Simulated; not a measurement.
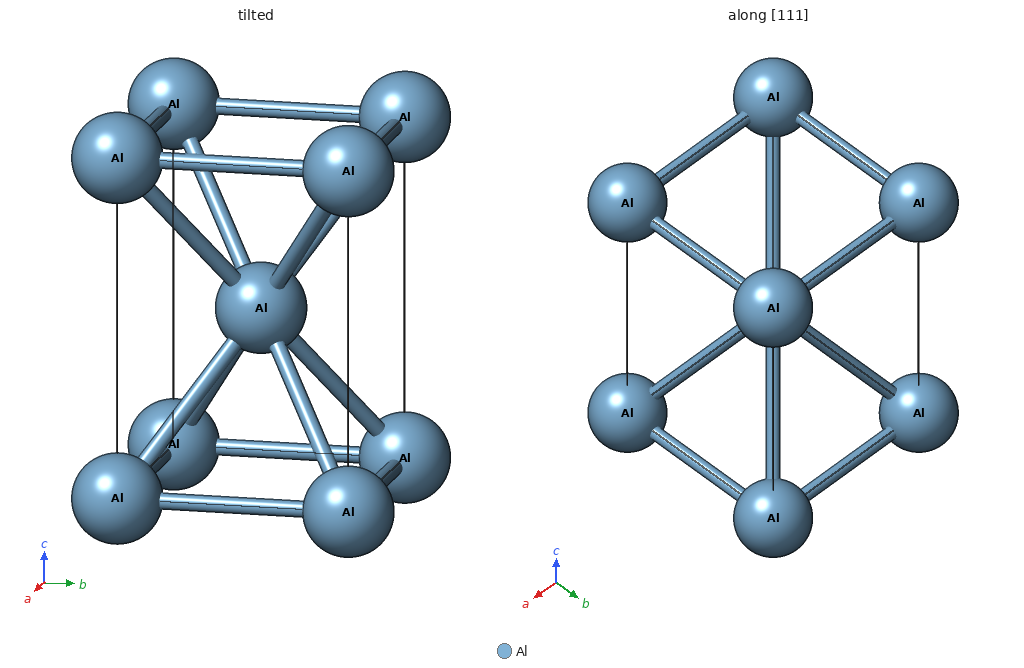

We look at a ball-and-stick model of the crystal slightly off an axis and along [111]. Lines trace the edges of the conventional unit cell.

- The element is aluminium.
- It belongs to space group I4/mmm (No. 139) and has a body-centred tetragonal lattice.
- The cell holds two atoms.
- The coordination shell of Al holds twelve Al in a cuboctahedral arrangement.
- The bonds build a three-dimensional framework.

Provenance: a structure as deposited in the Crystallography Open Database. The cell was then strained or its atoms displaced on purpose. It was the input of a calculation with the program.

At this level of theory the cell isn't at rest (compressed, at 5 GPa), so its distances can differ from those at equilibrium, the more so the softer the solid.

Cost: the PBEsol single point behind this took 6 s of wall time on one thread of Arm Neoverse N1, with a peak memory of 0.34 GiB. The host was shared, so the time is rough. The program was a development build.
